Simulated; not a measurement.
## Electronic structure of Ga₂O₃ in real space

Input

```
crystal:
  lattice:
    - [2.4923023535, 1.4389314347, 4.4806666158]
    - [-2.4923023535, 1.4389314347, 4.4806666158]
    - [0.0, -2.8778628693, 4.4806666158]
  atoms:
    - { symbol: Ga, position: [0.3337508674, 0.2642008739, 0.3850488672] }
    - { symbol: Ga, position: [0.1229461708, 0.0533961773, 0.1742441706] }
    - { symbol: Ga, position: [0.6229461708, 0.5533961773, 0.6742441706] }
    - { symbol: Ga, position: [0.8337508674, 0.7642008739, 0.8850488672] }
    - { symbol: O, position: [0.5680605658, 1.0071747377, 0.2302356541] }
    - { symbol: O, position: [0.2644343206, 0.6144272281, 0.9266094089] }
    - { symbol: O, position: [0.9608080754, 0.3108009829, 0.5338618993] }
    - { symbol: O, position: [0.4608080754, 0.1144272281, 0.7302356541] }
    - { symbol: O, position: [0.7644343206, 0.5071747377, 0.0338618993] }
    - { symbol: O, position: [0.0680605658, 0.8108009829, 0.4266094089] }
basis:
  ecutwfc: 500
kpoints:
  mp_grid: { grid: [6, 6, 6] }
hamiltonian:
  xc: r2scan
scf:
  occupations: { method: gaussian, width: 0.05 }
output:
  forces: true
  stress: true
  eigenvalues: true
  write_density: true
  write_potential: true
  elf: true
  volumetric_format: npy
relax:
  adjacent_minimum: "off"
  f_tol: 0.01
  max_steps: 80
  cell: { stress_tol: 0.1 }
```

Run with:

```sh
dft run input.yaml --threads 2 --pin off --max-ram 5120MiB --backend cpu --events-out ev --progress --plain --runs-dir out
```

Below, planes, directions and counts refer to the conventional cell (a = 4.98 Å, b = 4.98 Å, c = 13.44 Å, α = 90.00°, β = 90.00°, γ = 120.00°).

The fields are those of the run's last geometry, not of the input's.

Space group R-3c; changed on purpose from its base cell (all O atoms moved 0.8 A in one direction; relaxed back).

These are results of DFT r2SCAN, scalar-relativistic, plane waves, PAW, not measurements.

Core electrons are frozen (PAW), and the valence fields are smoothed inside the atomic spheres.

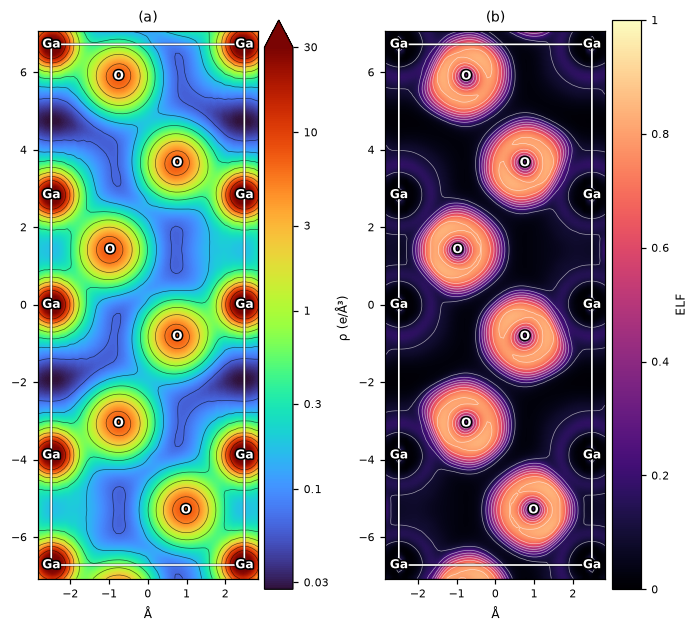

Figure 1. (a) valence pseudo-density; (b) electron localisation function on the (100) plane of the conventional cell.

Question: What do the fields say about this system?

Answer: Atoms in the plane: Ga and O. Ga–O (1.93 Å): ρ at the midpoint is about 0.69 e/Å³; the ELF peaks at about 0.85 in the valence shell of O, 0.6 Å from its nucleus, and is about 0.35 at the midpoint. Ga–O (2.07 Å): the density is about 0.5 e/Å³ at the midpoint; the ELF peaks at about 0.85 in the valence shell of O, 0.6 Å from its nucleus, and is about 0.30 at the midpoint: no localised pair shows between them. Between the atoms the lowest density in this plane is 0.03 e/Å³.

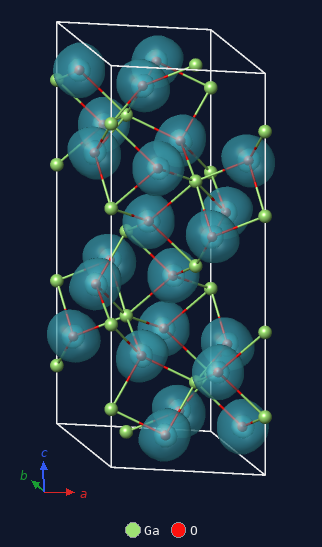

Figure 2. Isosurface of the ELF at 0.7 (cyan), seen at an oblique angle. Only the valence region is drawn (cores and ρ < 0.01 e/Å³ removed). Sticks mark near contacts.

Question: Identify the bonds, lone pairs and shells in this picture.

Answer: The ELF exceeds this value in 18 regions wrapped around O (the valence shell of each), counted in one cell of 30 atoms. Any copies at cell faces, edges or corners count once.

Question: Does the calculation make it a metal, or give it a gap?

Answer: It is gapped, with a Kohn–Sham gap of 3.6 eV on the k-point mesh (the band edges may lie off the mesh, which would make the gap smaller).

Timing: the r2SCAN cell relaxation behind this (10 atoms in its input) took 14 min on 2 threads of Intel Xeon at 2.7 GHz, with a peak memory of 1 GiB. The host was shared, so the time is rough. The program was a development build.
